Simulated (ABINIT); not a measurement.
**InBi: positron calculation (part 2 of 2)**

InBi (P4/nmm, 4 atoms in the cell); Kohn-Sham DFT of a periodic cell, PBEsol, JTH PAW PBE v2.0, no spin polarisation (ABINIT 10.8.3); cutoff 517.02 eV, 4×4×4 k-mesh, fermi-dirac of 0.2 eV. The structure derives from an entry of the Crystallography Open Database.

Geometry of the input (Å; fractional positions):
```
4.9589  0.0000  0.0000
0.0000  4.9589  0.0000
0.0000  0.0000  4.8396
Bi 0.5000  0.0000  0.6082
Bi 0.0000  0.5000  0.3918
In 0.5000  0.5000  0.0000
In 0.0000  0.0000  0.0000
```

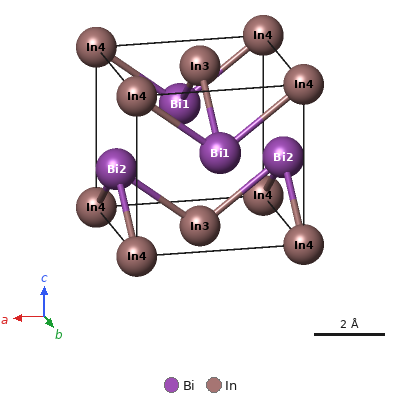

The structure as given in the input (ball-and-stick view of the cell of the calculation, seen at an oblique angle; atoms are numbered from 1 in the order of the input). An atom can appear more than once, as a periodic image.

## The program's output, continued
```
 Mean square residual over all n,k,spin=   13.203E-08; max=  50.552E-06
 reduced coordinates (array xred) for    4 atoms
       0.500000000000      0.000000000000      0.608200000000
       0.000000000000      0.500000000000      0.391800000000
       0.500000000000      0.500000000000      0.000000000000
       0.000000000000      0.000000000000      0.000000000000
 rms dE/dt=  4.1794E-03; max dE/dt=  1.0237E-02; dE/dt below (all hartree)
    1       0.000000000000      0.000000000000      0.010237433236
    2       0.000000000000      0.000000000000     -0.010237433236
    3      -0.000000000000      0.000000000000      0.000000000000
    4       0.000000000000     -0.000000000000      0.000000000000

 cartesian coordinates (angstrom) at end:
    1      2.47945000000000     0.00000000000000     2.94344472000000
    2      0.00000000000000     2.47945000000000     1.89615528000000
    3      2.47945000000000     2.47945000000000     0.00000000000000
    4      0.00000000000000     0.00000000000000     0.00000000000000

 cartesian forces (hartree/bohr) at end:
    1     -0.00000000000000    -0.00000000000000    -0.00111939341329
    2     -0.00000000000000    -0.00000000000000     0.00111939341329
    3      0.00000000000000    -0.00000000000000     0.00000000000000
    4     -0.00000000000000     0.00000000000000     0.00000000000000
 frms,max,avg= 4.5699045E-04 1.1193934E-03   0.000E+00  0.000E+00  0.000E+00 h/b

 cartesian forces (eV/Angstrom) at end:
    1     -0.00000000000000    -0.00000000000000    -0.05756152366992
    2     -0.00000000000000    -0.00000000000000     0.05756152366992
    3      0.00000000000000    -0.00000000000000     0.00000000000000
    4     -0.00000000000000     0.00000000000000     0.00000000000000
 frms,max,avg= 2.3499394E-02 5.7561524E-02   0.000E+00  0.000E+00  0.000E+00 e/A
 length scales=  1.889726125908  1.889726125908  1.889726125908 bohr
              =  1.000000000000  1.000000000000  1.000000000000 angstroms
 Fermi (or HOMO) energy (hartree) =   0.22719   Average Vxc (hartree)=  -0.35847
 Eigenvalues (hartree) for nkpt=  18  k points:
 kpt#   1, nband= 34, wtk=  0.01563, kpt=  0.0000  0.0000  0.0000 (reduced coord)
  -0.60303   -0.60232   -0.60057   -0.60057   -0.60053   -0.60053   -0.60035   -0.60034
  -0.59969   -0.59871   -0.30410   -0.30393   -0.30069   -0.29989   -0.29989   -0.29717
  -0.29717   -0.29605   -0.29556   -0.29194   -0.22119   -0.12557    0.06166    0.10379
   0.10379    0.12697    0.15227    0.25381    0.26619    0.26619    0.34672    0.34672
   0.35674    0.36701
      occupation numbers for kpt#   1
   2.00000    2.00000    2.00000    2.00000    2.00000    2.00000    2.00000    2.00000
   2.00000    2.00000    2.00000    2.00000    2.00000    2.00000    2.00000    2.00000
   2.00000    2.00000    2.00000    2.00000    2.00000    2.00000    2.00000    2.00000
   2.00000    2.00000    1.99993    0.05206    0.00987    0.00987    0.00000    0.00000
   0.00000    0.00000
 prteigrs : prtvol=0 or 1, do not print more k-points.

--- !EnergyTerms
iteration_state     : {dtset: 1, }
comment             : Components of total free energy in Hartree
kinetic             :  3.74037763792139E+01
hartree             :  7.63577749527835E+01
xc                  : -2.00288391970418E+01
Ewald energy        : -1.91959787963915E+02
psp_core            :  7.47652139187300E+00
local_psp           : -2.31332135303955E+02
PAW spherical_terms :  6.16214363253225E+01
internal            : -2.60461253415719E+02
'-kT*entropy'       : -7.99711095542736E-03
total_energy        : -2.60469250526674E+02
total_energy_eV     : -7.08772938128252E+03
...

--- !EnergyTermsDC
iteration_state     : {dtset: 1, }
comment             : '"Double-counting" decomposition of free energy'
band_energy         : -1.72054787113798E+01
Ewald energy        : -1.91959787963915E+02
psp_core            :  7.47652139187300E+00
xc_dc               : -8.12449004409279E+01
PAW spherical_terms :  2.24723934336588E+01
internal            : -2.60461252290691E+02
'-kT*entropy'       : -7.99711095542736E-03
total_energy_dc     : -2.60469249401646E+02
total_energy_dc_eV  : -7.08772935066895E+03
...

--- !EnergyTermsWithPAWCore
iteration_state     : {dtset: 1, }
comment             : 'Components of total free energy, including PAW core contributions'
Total energy        : -5.48087338693652E+04
Total energy DC     : -5.48087338682402E+04
Total energy (eV)   : -1.49142162697248E+06
Total energy DC (eV): -1.49142162694186E+06
...

 Cartesian components of stress tensor (hartree/bohr^3)
  sigma(1 1)=  5.09367205E-05  sigma(3 2)=  0.00000000E+00
  sigma(2 2)=  5.09367205E-05  sigma(3 1)=  0.00000000E+00
  sigma(3 3)=  6.03025723E-05  sigma(2 1)=  0.00000000E+00

-Cartesian components of stress tensor (GPa)         [Pressure= -1.5905E+00 GPa]
- sigma(1 1)=  1.49861006E+00  sigma(3 2)=  0.00000000E+00
- sigma(2 2)=  1.49861006E+00  sigma(3 1)=  0.00000000E+00
- sigma(3 3)=  1.77416293E+00  sigma(2 1)=  0.00000000E+00

================================================================================
== DATASET  2 ==================================================================

--- !DatasetInfo
iteration_state: {dtset: 2, }
dimensions: {natom: 4, nkpt: 1, mband: 1, nsppol: 1, nspinor: 1, nspden: 1, mpw: 1583, }
cutoff_energies: {ecut:  19.0, pawecutdg:  38.0, }
electrons: {nelect:   1.00000000E+00, charge:   0.00000000E+00, occopt:   2.00000000E+00, tsmear:   1.00000000E-02, }
meta: {optdriver: 0, ionmov: 0, optcell: 0, iscf: 17, paral_kgb: 0, }
...

 mkfilename : getden/=0, take file _DEN from output of DATASET   1.

 Real(R)+Recip(G) space primitive vectors, cartesian coordinates (Bohr,Bohr^-1):
 R(1)=  9.3709629  0.0000000  0.0000000  G(1)=  0.1067126  0.0000000  0.0000000
 R(2)=  0.0000000  9.3709629  0.0000000  G(2)=  0.0000000  0.1067126  0.0000000
 R(3)=  0.0000000  0.0000000  9.1455186  G(3)=  0.0000000  0.0000000  0.1093432
 Unit cell volume ucvol=  8.0311321E+02 bohr^3
 Angles (23,13,12)=  9.00000000E+01  9.00000000E+01  9.00000000E+01 degrees

 Coarse grid specifications (used for wave-functions):

 getcut: wavevector=  0.0000  0.0000  0.0000  ngfft=  40  40  36
         ecut(hartree)=     19.000   => boxcut(ratio)=   2.00610

 Fine grid specifications (used for densities):

 getcut: wavevector=  0.0000  0.0000  0.0000  ngfft=  54  54  54
         ecut(hartree)=     38.000   => boxcut(ratio)=   2.07660

--- Pseudopotential description ------------------------------------------------
- pspini: atom type   1  psp file is ./Bi.GGA_PBE-JTH.xml
 Pseudopotential format is: paw10
 basis_size (lnmax)=  6 (lmn_size= 18), orbitals=   0   0   1   1   2   2
 Spheres core radius: rc_sph= 2.41230754
 Shapefunction is BESSEL type: shapef(r,l)=aa(1,l)*jl(q(1,l)*r)+aa(2,l)*jl(q(2,l)*r)
 Radius for shape functions =  2.20555141
 Compensation charge density is not taken into account in XC energy/potential

- pspini: atom type   2  psp file is ./In.GGA_PBE-JTH.xml
 Pseudopotential format is: paw10
 basis_size (lnmax)=  6 (lmn_size= 18), orbitals=   0   0   1   1   2   2
 Spheres core radius: rc_sph= 2.50644782
 Shapefunction is BESSEL type: shapef(r,l)=aa(1,l)*jl(q(1,l)*r)+aa(2,l)*jl(q(2,l)*r)
 Radius for shape functions =  1.40569481
 Compensation charge density is not taken into account in XC energy/potential

--------------------------------------------------------------------------------

================================================================================

--- !BeginCycle
iteration_state: {dtset: 2, }
solver: {iscf: 17, nstep: 80, nline: 10, wfoptalg: 10, }
tolerances: {toldfe: 1.00E-07, }
...

     iter   Etot(hartree)      deltaE(h)  residm     nres2
 ETOT  1  -260.55896820898    -2.606E+02 4.448E-01 9.692E-02
 ETOT  2  -260.80051974473    -2.416E-01 5.904E-01 7.796E-02
 ETOT  3  -260.90454512753    -1.040E-01 1.122E-02 1.864E-02
 ETOT  4  -260.90481531381    -2.702E-04 3.481E-06 5.586E-03
 ETOT  5  -260.90481581228    -4.985E-07 6.568E-08 5.945E-04
 ETOT  6  -260.90481609560    -2.833E-07 3.439E-10 1.698E-04
 ETOT  7  -260.90481608931     6.292E-09 3.519E-12 5.546E-05
 ETOT  8  -260.90481606319     2.612E-08 1.078E-14 3.438E-06

 At SCF step    8, etot is converged :
  for the second time, diff in etot=  2.612E-08 < toldfe=  1.000E-07

--- !ResultsGS
iteration_state: {dtset: 2, }
comment   : Summary of ground state results
lattice_vectors:
- [  9.3709629,   0.0000000,   0.0000000, ]
- [  0.0000000,   9.3709629,   0.0000000, ]
- [  0.0000000,   0.0000000,   9.1455186, ]
lattice_lengths: [   9.37096,    9.37096,    9.14552, ]
lattice_angles: [ 90.000,  90.000,  90.000, ] # degrees, (23, 13, 12)
lattice_volume:   8.0311321E+02
convergence: {deltae:  2.612E-08, res2:  3.438E-06, residm:  1.078E-14, diffor:  0.000E+00, }
etotal    :  -2.60904816E+02
entropy   :   0.00000000E+00
fermie    :  -4.35567414E-01
cartesian_stress_tensor: null
pressure_GPa: null
xred      :
- [  5.0000E-01,   0.0000E+00,   6.0820E-01, Bi]
- [  0.0000E+00,   5.0000E-01,   3.9180E-01, Bi]
- [  5.0000E-01,   5.0000E-01,   0.0000E+00, In]
- [  0.0000E+00,   0.0000E+00,   0.0000E+00, In]
cartesian_forces: null
force_length_stats: {min: null, max: null, mean: null, }
...

 Integrated electronic density in atomic spheres:
 ------------------------------------------------
 Atom  Sphere_radius  Integrated_density
    1        2.41231          0.01640329
    2        2.41231          0.01640329
    3        2.50645          0.02983798
    4        2.50645          0.02983798

--------------------------------------------------------------------------------
 Results for electron-positron annihilation:

 # Zero-positron density limit of Arponen and Pajanne fitted by Sterne & Kaiser
   + GGA corrections
   Ref.: P.A. Sterne and J.H. Kaiser, Phys. Rev. B 43, 13892 (1991)
         B. Barbiellini, M.J. Puska, T. Torsti and R.M. Nieminen, Phys. Rev. B 51, 7341 (1995)
 # Enhancement factor of Sterne & Kaiser
   Ref.: P.A. Sterne and J.H. Kaiser, Phys. Rev. B 43, 13892 (1991)

 Positron lifetime                         (ps)   =  2.19708084E+02
 Positron lifetime with IPM for core elec. (ps)   =  2.19895195E+02
 Annihilation rate                         (ns-1) =  4.55149387E+00
 Annihilation rate with IPM for core elec. (ns-1) =  4.54762097E+00

 Annihilation rate core/valence decomposition:
   Core    contribution to ann.rate          (ns-1) =  1.92530973E-01
   Valence contribution to ann.rate          (ns-1) =  4.35896290E+00
   Core    contribution to ann.rate with IPM (ns-1) =  1.72587192E-01
   Valence contribution to ann.rate with IPM (ns-1) =  4.37503378E+00

 Annihilation rate PAW decomposition:
   Plane-wave contribution to ann.rate          (ns-1) =  4.33554733E+00
   Plane-wave valence contribution to ann.rate  (ns-1) =  4.25241211E+00
   On-site core contribution to ann.rate        (ns-1) =  1.09395757E-01
   On-site valence contribution to ann.rate     (ns-1) =  1.06550785E-01
   Plane-wave contribution to ann.rate with IPM (ns-1) =  4.29285767E+00
   Plane-wave core contrb. to ann.rate with IPM (ns-1) =  3.35792158E-02

      (*) IPM=Independent particle Model

================================================================================

 ----iterations are completed or convergence reached----

 Mean square residual over all n,k,spin=   10.782E-15; max=  10.782E-15
 reduced coordinates (array xred) for    4 atoms
       0.500000000000      0.000000000000      0.608200000000
       0.000000000000      0.500000000000      0.391800000000
       0.500000000000      0.500000000000      0.000000000000
       0.000000000000      0.000000000000      0.000000000000
 rms dE/dt=  0.0000E+00; max dE/dt=  0.0000E+00; dE/dt below (all hartree)
    1       0.000000000000      0.000000000000      0.000000000000
    2       0.000000000000      0.000000000000      0.000000000000
    3       0.000000000000      0.000000000000      0.000000000000
    4       0.000000000000      0.000000000000      0.000000000000

 cartesian coordinates (angstrom) at end:
    1      2.47945000000000     0.00000000000000     2.94344472000000
    2      0.00000000000000     2.47945000000000     1.89615528000000
    3      2.47945000000000     2.47945000000000     0.00000000000000
    4      0.00000000000000     0.00000000000000     0.00000000000000
 length scales=  1.889726125908  1.889726125908  1.889726125908 bohr
              =  1.000000000000  1.000000000000  1.000000000000 angstroms
 Fermi (or HOMO) energy (hartree) =  -0.43557   Average Vxc (hartree)=  -0.29916
 Eigenvalues (hartree) for nkpt=   1  k points:
 kpt#   1, nband=  1, wtk=  1.00000, kpt=  0.0000  0.0000  0.0000 (reduced coord)
  -0.43557

--- !EnergyTerms
iteration_state     : {dtset: 2, }
comment             : Components of total free energy in Hartree
kinetic             :  1.07046270071418E-01
local_psp           : -8.55411957643136E-01
PAW spherical_terms : -1.91659336272951E-02
positronic          : -7.67531621199003E-01
electronic          : -2.60469249401646E+02
electron_positron_interaction:  3.31652724200187E-01
total_energy        : -2.60905128298645E+02
total_energy_eV     : -7.09959021969166E+03
...

--- !EnergyTermsDC
iteration_state     : {dtset: 2, }
comment             : '"Double-counting" decomposition of free energy'
band_energy         : -4.35567413873100E-01
PAW spherical_terms :  0.00000000000000E+00
electron_positron_dc: -3.31651971866602E-01
positronic          : -7.67219385739684E-01
electronic          : -2.60469249401646E+02
electron_positron_interaction:  3.31652724200187E-01
total_energy_dc     : -2.60904816063186E+02
total_energy_dc_eV  : -7.09958172333198E+03
...

== END DATASET(S) ==============================================================
================================================================================

 -outvars: echo values of variables after computation  --------
            acell      1.8897261259E+00  1.8897261259E+00  1.8897261259E+00 Bohr
           etotal1    -2.6046924940E+02
           etotal2    -2.6090481606E+02
            fcart1    -0.0000000000E+00 -5.2613383680E-33 -1.1193934133E-03
                      -0.0000000000E+00 -5.2613383680E-33  1.1193934133E-03
                       3.3672565555E-31 -3.4198699392E-31  5.4210108624E-20
                      -3.3672565555E-31  3.5250967066E-31  5.4210108624E-20
            fcart2     9.9999999999E+99  9.9999999999E+99  9.9999999999E+99
                       9.9999999999E+99  9.9999999999E+99  9.9999999999E+99
                       9.9999999999E+99  9.9999999999E+99  9.9999999999E+99
                       9.9999999999E+99  9.9999999999E+99  9.9999999999E+99
            rprim      4.9589000000E+00  0.0000000000E+00  0.0000000000E+00
                       0.0000000000E+00  4.9589000000E+00  0.0000000000E+00
                       0.0000000000E+00  0.0000000000E+00  4.8396000000E+00
           strten1     5.0936720452E-05  5.0936720452E-05  6.0302572281E-05
                       0.0000000000E+00  0.0000000000E+00  0.0000000000E+00
           strten2     9.9999999999E+99  9.9999999999E+99  9.9999999999E+99
                       9.9999999999E+99  9.9999999999E+99  9.9999999999E+99
           xangst      2.4794500000E+00  0.0000000000E+00  2.9434447200E+00
                       0.0000000000E+00  2.4794500000E+00  1.8961552800E+00
                       2.4794500000E+00  2.4794500000E+00  0.0000000000E+00
                       0.0000000000E+00  0.0000000000E+00  0.0000000000E+00
             xred      5.0000000000E-01  0.0000000000E+00  6.0820000000E-01
                       0.0000000000E+00  5.0000000000E-01  3.9180000000E-01
                       5.0000000000E-01  5.0000000000E-01  0.0000000000E+00
                       0.0000000000E+00  0.0000000000E+00  0.0000000000E+00
 Calculation completed.
```

The command was `abinit run.abi > log 2>&1`.
